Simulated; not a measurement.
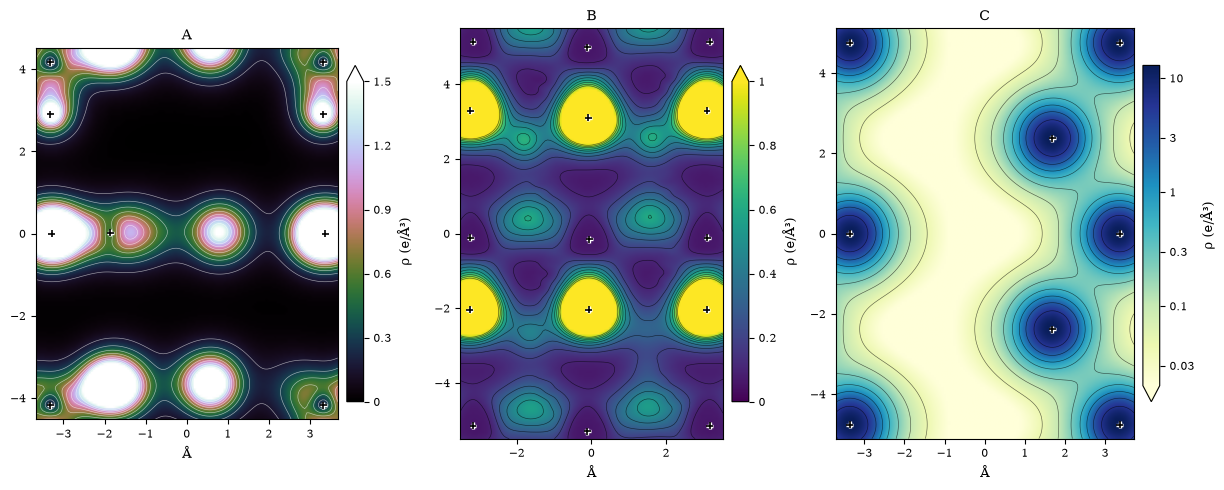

The valence charge density (pseudo) of 3 systems, each on a plane through atoms (crosses mark nuclei in the plane).

Computed with an electronic-structure code, DFT PBE, scalar-relativistic, plane waves, PAW.

System 1: B$_{14}$HN$_{14}$ (cell charge −1, with a compensating background) (cell with a defect), the (100) plane of the calculation cell. 

```
CELL_PARAMETERS angstrom
1.25609 -6.52684 0.00000
-6.28045 2.17561 0.00000
0.00000 0.00000 -8.34316
ATOMIC_POSITIONS crystal
B 0.61436 0.52689 0.72120
B 0.32858 0.66976 0.72118
B 0.04335 0.81318 0.71943
B 0.47091 0.09819 0.71932
B 0.18587 0.24074 0.71929
B 0.90006 0.38406 0.72117
B 0.75725 0.95551 0.72128
B 0.65518 0.32444 0.28107
B 0.36833 0.46890 0.27639
B 0.08417 0.61491 0.28083
B 0.51549 0.90170 0.27672
B 0.22843 0.04174 0.21692
B 0.94565 0.18595 0.28104
B 0.80115 0.75462 0.27655
N 0.60813 0.51688 0.27769
N 0.32365 0.66192 0.27768
N 0.03524 0.80062 0.27210
N 0.46950 0.08980 0.27233
N 0.18024 0.23481 0.27199
N 0.89501 0.37511 0.29076
N 0.75321 0.94644 0.27794
N 0.66192 0.33638 0.72172
N 0.37626 0.47928 0.72159
N 0.09052 0.62218 0.72162
N 0.51909 0.90784 0.72168
N 0.23340 0.05073 0.71618
N 0.94771 0.19359 0.72171
N 0.80483 0.76503 0.72171
H 0.22877 0.04171 0.06539
```

System 2: NaAl$_{4}$Ga$_{4}$N$_{8}$ (cell charge +1, with a compensating background) (cell with a defect), the (110) plane of the calculation cell. 

```yaml
crystal:
  lattice:
    - [1.58611, -2.74722, 5.14278]
    - [1.58611, -2.74722, -5.14278]
    - [3.17222, 5.49445, 0.00000]
  atoms:
    - { symbol: Al, position: [0.01313, 0.00107, 0.51333] }
    - { symbol: Al, position: [0.49419, 0.50507, 0.49841] }
    - { symbol: Al, position: [0.99728, 0.01417, 0.99444] }
    - { symbol: Al, position: [0.48114, 0.49802, 0.99444] }
    - { symbol: Ga, position: [0.90993, 0.39671, 0.34154] }
    - { symbol: Ga, position: [0.44570, 0.93244, 0.34154] }
    - { symbol: Ga, position: [0.90300, 0.40051, 0.80265] }
    - { symbol: Ga, position: [0.41312, 0.92033, 0.83260] }
    - { symbol: N, position: [0.71946, 0.60835, 0.33546] }
    - { symbol: N, position: [0.22798, 0.11686, 0.33547] }
    - { symbol: N, position: [0.71575, 0.61217, 0.82707] }
    - { symbol: N, position: [0.22450, 0.11479, 0.83843] }
    - { symbol: N, position: [0.82496, 0.17312, 0.49721] }
    - { symbol: N, position: [0.30617, 0.68978, 0.49509] }
    - { symbol: N, position: [0.81078, 0.19440, 0.99688] }
    - { symbol: N, position: [0.30334, 0.68695, 0.99688] }
    - { symbol: Na, position: [0.98558, 0.67692, 0.16164] }
```

System 3: In, the (110) plane of the conventional cell. Space group Fd-3m.

```
In
1.0
     6.73142    0.00000    0.00000
     0.00000    6.73142    0.00000
     0.00000    0.00000    6.73142
In
8
Direct
  0.00000 0.00000 0.00000
  0.50000 0.50000 0.00000
  0.50000 0.00000 0.50000
  0.00000 0.50000 0.50000
  0.25000 0.25000 0.25000
  0.75000 0.75000 0.25000
  0.75000 0.25000 0.75000
  0.25000 0.75000 0.75000
```

Question: Which map belongs to which system?

Answer: Panel A is system 1, B$_{14}$HN$_{14}$: the plane holds B, N and H. B–H (1.26 Å): ρ at the midpoint is about 1.1 e/Å³. Panel B is system 2, NaAl$_{4}$Ga$_{4}$N$_{8}$: the plane holds Al and N. Al–N (1.85 Å): the density is about 0.72 e/Å³ at the midpoint. Panel C is system 3, In: the plane holds In. In–In (2.91 Å): ρ at the midpoint is about 0.25 e/Å³.

Wall-clock times: PBE cell relaxation (2 atoms), 8.8 s on 2 threads; PBE relaxation (2 runs, 17 to 29 atoms), 10 to 40 s each on 4 threads. They ran on various AMD EPYC and Intel Xeon processors. Launch command of the longest: `dft run input.yaml --threads 4 --pin off --max-ram 8192MiB --backend cpu --events-out ev --progress --plain --runs-dir out`. Each time covers all that its run computed. The hosts were shared, so the times are rough. The program was a development build.
